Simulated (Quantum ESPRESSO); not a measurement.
**MnF₂: 7 runs along one coordinate**

System: MnF₂ (P4₂/mnm, 6 atoms in the cell).
Method: Kohn-Sham DFT of a periodic cell, LDA, GBRV 1.5 LDA, spin-polarised (Quantum ESPRESSO 7.5).

The 7 runs differ only in the geometry, by an even scaling of the cell at fixed fractional positions. The structure derives from an entry of the Crystallography Open Database.

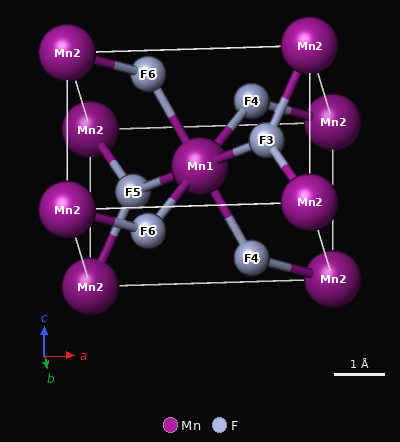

Figure 1. The structure of run 4 (ball-and-stick view of the cell of the calculation, seen at an oblique angle; atoms are numbered from 1 in the order of the input). An atom can appear more than once, as a periodic image.

**Input of run 4**
```
&CONTROL
  calculation = 'scf'
  prefix = 'pwscf'
  outdir = './tmp'
  pseudo_dir = './pseudo'
  tstress = .true.
  disk_io = 'nowf'
/
&SYSTEM
  ibrav = 0
  nat = 6
  ntyp = 2
  ecutwfc = 45
  ecutrho = 360
  nbnd = 42
  occupations = 'smearing'
  smearing = 'fd'
  degauss = 0.00367493
  nspin = 2
  starting_magnetization(1) = 0.2667
  starting_magnetization(2) = 0
/
&ELECTRONS
  conv_thr = 1.2d-09
  electron_maxstep = 120
  mixing_beta = 0.3
/
ATOMIC_SPECIES
Mn    54.9380 mn_lda_v1.5.uspp.F.UPF
F     18.9984 f_lda_v1.4.uspp.F.UPF
CELL_PARAMETERS angstrom
   4.8738000000    0.0000000000    0.0000000000
   0.0000000000    4.8738000000    0.0000000000
   0.0000000000    0.0000000000    3.3107000000
ATOMIC_POSITIONS crystal
Mn     0.5000000000    0.5000000000    0.5000000000
Mn     0.0000000000    0.0000000000    0.0000000000
F      0.8053000000    0.1947000000    0.5000000000
F      0.6947000000    0.6947000000    0.0000000000
F      0.1947000000    0.8053000000    0.5000000000
F      0.3053000000    0.3053000000    0.0000000000
K_POINTS automatic
5 5 7 0 0 0
```

Command:
```bash
OMP_NUM_THREADS=1 mpirun -n 2 pw.x -nk 2 -in pw.in > pw.out
```

Lattice vectors (Å) and fractional positions of run 4:
```
   4.873800    0.000000    0.000000
   0.000000    4.873800    0.000000
   0.000000    0.000000    3.310700
Mn  0.500000  0.500000  0.500000
Mn  0.000000  0.000000  0.000000
F   0.805300  0.194700  0.500000
F   0.694700  0.694700  0.000000
F   0.194700  0.805300  0.500000
F   0.305300  0.305300  0.000000
```

Run 2 differs from it as follows:
```diff
-   4.8738000000    0.0000000000    0.0000000000
-   0.0000000000    4.8738000000    0.0000000000
-   0.0000000000    0.0000000000    3.3107000000
+   4.8079297631    0.0000000000    0.0000000000
+   0.0000000000    4.8079297631    0.0000000000
+   0.0000000000    0.0000000000    3.2659553258
```

**Results, with one run withheld**

```csv
run,volume per atom (Å³),"free energy per atom, from the lowest run given (meV)",pressure (GPa),gap on the mesh (eV)
1,12.321,0.00,0.49,0.66
2,12.583,?,?,?
3,12.845,5.30,−3.93,0.73
4,13.107,12.97,−5.77,0.76
5,13.369,23.50,−7.41,0.80
6,13.631,36.58,−8.87,0.83
7,13.893,51.90,−10.17,0.86
```

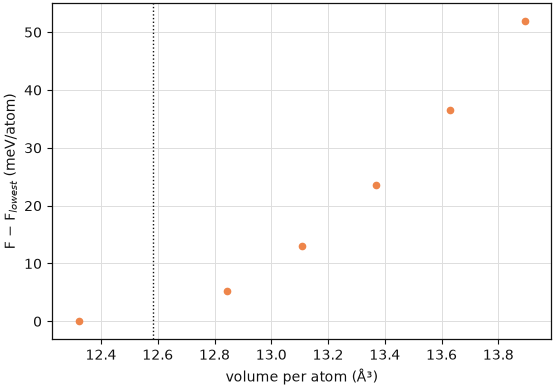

Figure 2. Free energy per atom of the runs given; the dotted line marks run 2.

What should run 2 give?

A cubic polynomial in V^(−2/3) (the Birch–Murnaghan form), fitted to the 6 runs given, misses them by under 0.01 meV per atom. With x = V^(−2/3) − 0.17925 Å⁻², it reads F = 15.514 − 4170 x + 2.7407e+05 x² + 4.5233e+05 x³ (meV per atom). At run 2 it gives 0.84 meV per atom, and the run itself gives 0.85. The slope of the fit gives a pressure −dF/dV of −1.66 GPa there, and the run prints −1.85 GPa. The two needn't agree exactly: the fit is approximate, and the printed stress carries an error of its own. The fit has its minimum at 12.394 Å³ per atom, where V d²F/dV² gives 114 GPa. Cell shape and fractional positions are held, so this is the stiffness under even scaling; the relaxed bulk modulus wasn't computed. The gap on the mesh goes, without turning, from 0.66 eV in run 1 to 0.86 eV in run 7; run 2 has 0.69 eV. These are gaps of this functional on this mesh, which can miss the band edges; they aren't the measured gap.

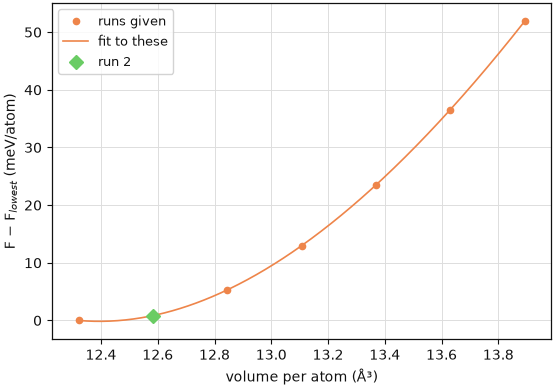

Figure 3. The fit and the withheld run.

**Some lines of the output (run 2)**
```
[...]
     total energy              =    -616.80006974 Ry
     total energy              =    -616.88322419 Ry
     total energy              =    -616.89433402 Ry
     total energy              =    -616.89543058 Ry
     total energy              =    -616.89556984 Ry
     total energy              =    -616.89557820 Ry
     total energy              =    -616.89557880 Ry
     total energy              =    -616.89557909 Ry
     total energy              =    -616.89557911 Ry
     the Fermi energy is     8.1028 ev
!    total energy              =    -616.89557913 Ry
     The total energy is F=E-TS. E is the sum of the following terms:
     Computing stress (Cartesian axis) and pressure
          total   stress  (Ry/bohr**3)                   (kbar)     P=      -18.45
```

Notes on the run: negative rho. Semilocal DFT without U tends to delocalise the d electrons of such compounds and to underestimate the gap.

Cost: 7 timed runs behind this (LDA single point; inputs of 6 atoms) took 52 to 67 s of wall time each (median 55 s), on 2 MPI ranks of Intel Xeon Platinum 8259CL (Skylake/Cascade Lake). The hosts were shared, so the times are rough.
